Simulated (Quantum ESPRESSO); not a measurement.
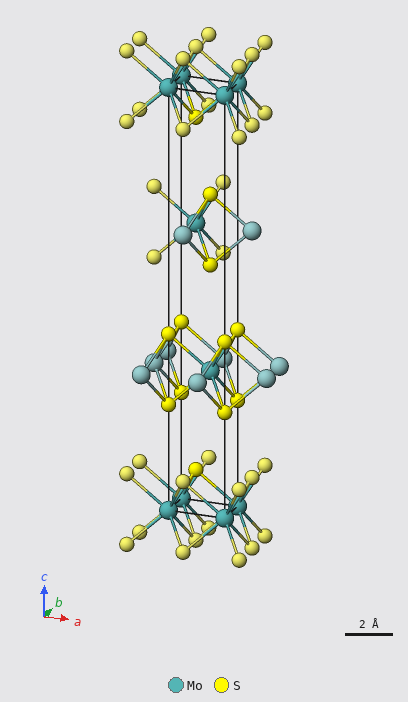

Fig. 1: The input geometry (ball-and-stick view of the cell 3 times as large as that of the calculation, set on its symmetry axes, seen slightly off an axis; neighbours outside the cell are drawn fainter). An atom can appear more than once, as a periodic image.

**Relaxation of cell and atoms, with input and output: MoS2**

The run: relaxation of cell and atoms of MoS2 (3 atoms in the cell). Method and program: Kohn-Sham DFT of a periodic cell, PBEsol, GBRV 1.5 PBEsol, no spin polarisation (Quantum ESPRESSO 7.5).

The structure derives from an entry of the Crystallography Open Database.

### The program's output
```
Step          Energy          fmax
LBFGS:    0    -2552.093359        0.242931
LBFGS:    1    -2552.095307        0.142868
LBFGS:    2    -2552.097599        0.117650
LBFGS:    3    -2552.098058        0.089953
LBFGS:    4    -2552.098499        0.038840
LBFGS:    5    -2552.098537        0.019607
converged True
cell (A) [ 6.4392   6.4392   6.4392  28.23437 28.23437 28.23437]
energy -2552.09853701 eV
forces (eV/A)
[[-0.       -0.        0.005933]
 [-0.        0.       -0.019516]
 [ 0.       -0.        0.013583]]
stress (eV/A^3, Voigt)
[ 6.0600e-05  6.0600e-05 -3.6726e-04  0.0000e+00 -0.0000e+00 -0.0000e+00]
Fermi level 11.5685 eV
```

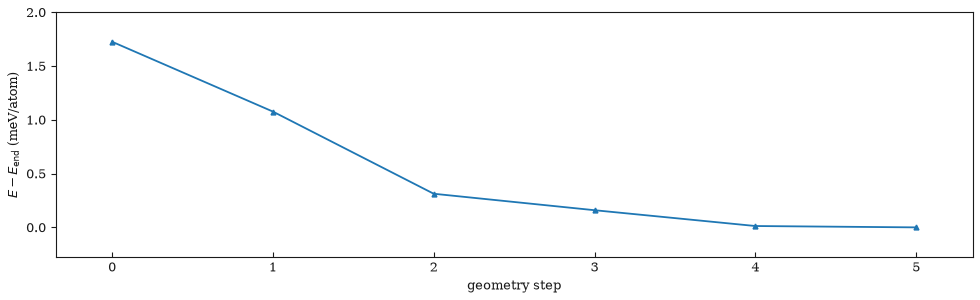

Fig. 2: Progress of the relaxation, step by step (steps are counted from 0).

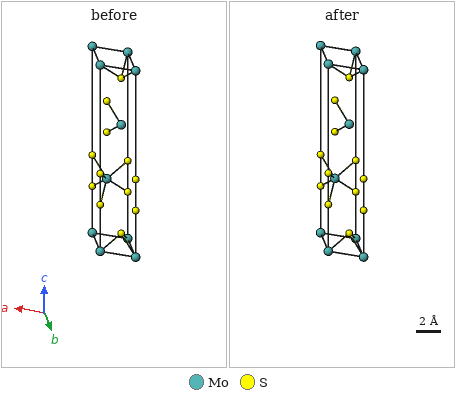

Fig. 3: Before (left) and after (right) the relaxation, at one scale (ball-and-stick view of the cell 3 times as large as that of the calculation, set on its symmetry axes, seen at an oblique angle). The atom that moves furthest relative to the cell is S3 (0.011 Å). Largest moves by element: S 0.011 Å, Mo 0.002 Å. The volume changes by −0.7 %, with a = b 3.160 → 3.141 Å (−0.6 %), c 18.450 → 18.536 Å (+0.5 %). The space group stays R3m (No. 160). The energy falls by 1.7 meV per atom in 5 geometry steps. The largest force component goes from 0.24 to 0.02 eV/Å. (Atoms are counted from 1 in the order of the input.)

The run was set up as follows.

### Input file
```python
import numpy as np
from ase.calculators.espresso import Espresso, EspressoProfile
from ase.io import read

atoms = read('POSCAR')

input_data = {
    'control': {'calculation': 'scf', 'prefix': 'pwscf', 'outdir': './tmp', 'tprnfor': True, 'tstress': True, 'disk_io': 'low'},
    'system': {'ecutwfc': 45.0, 'ecutrho': 360.0, 'nbnd': 20, 'occupations': 'smearing', 'smearing': 'fd', 'degauss': 0.00367493},
    'electrons': {'conv_thr': 6e-10, 'electron_maxstep': 120, 'mixing_beta': 0.5},
}
pseudopotentials = {'Mo': 'mo_pbesol_v1.uspp.F.UPF', 'S': 's_pbesol_v1.4.uspp.F.UPF'}
profile = EspressoProfile(command='mpirun -n 2 pw.x -nk 2', pseudo_dir='pseudo')
dft = Espresso(profile=profile, input_data=input_data, pseudopotentials=pseudopotentials, kpts=(8, 8, 8), koffset=(0, 0, 0))
atoms.calc = dft

from ase.optimize import LBFGS
from ase.filters import FrechetCellFilter
done = LBFGS(FrechetCellFilter(atoms), trajectory='opt.traj').run(fmax=0.02, steps=30)
print('converged', done)
print('cell (A)', np.round(atoms.cell.cellpar(), 5))
print(f'energy {atoms.get_potential_energy():.8f} eV')
print('forces (eV/A)')
print(np.round(atoms.get_forces(), 6))
print('stress (eV/A^3, Voigt)')
print(np.round(atoms.get_stress(), 8))
print(f'Fermi level {dft.get_fermi_level():.4f} eV')
```

### File POSCAR
```
MoS2
1.0
    1.5800000000      0.9122134253      6.1500000000
   -1.5800000000      0.9122134253      6.1500000000
    0.0000000000     -1.8244268506      6.1500000000
Mo S
1 2
Direct
    0.0000000000      0.0000000000      0.0000000000
    0.4170000000      0.4170000000      0.4170000000
    0.2500000000      0.2500000000      0.2500000000
```

Launch command:
```bash
OMP_NUM_THREADS=1 python run.py
```

### Summary

```tsv
quantity	value
outcome	converged
space group (tolerance 0.01 Å)	R3m (160)
electrons treated	26
free energy	−2552.0988 eV
Fermi energy	11.569 eV
gap on the k-point mesh	1.02 eV
pressure	0.01 GPa
final volume	52.79 Å³
largest force (length of the vector) at the end	0.020 eV/Å
final cell	a = 6.439 Å, b = 6.439 Å, c = 6.439 Å, α = 28.23°, β = 28.23°, γ = 28.23°
hardware	2 threads of Arm Neoverse V1, 24 GiB of memory available, shared host
wall time	10 min (CPU time 21 min)
peak memory	0.32 GiB
```
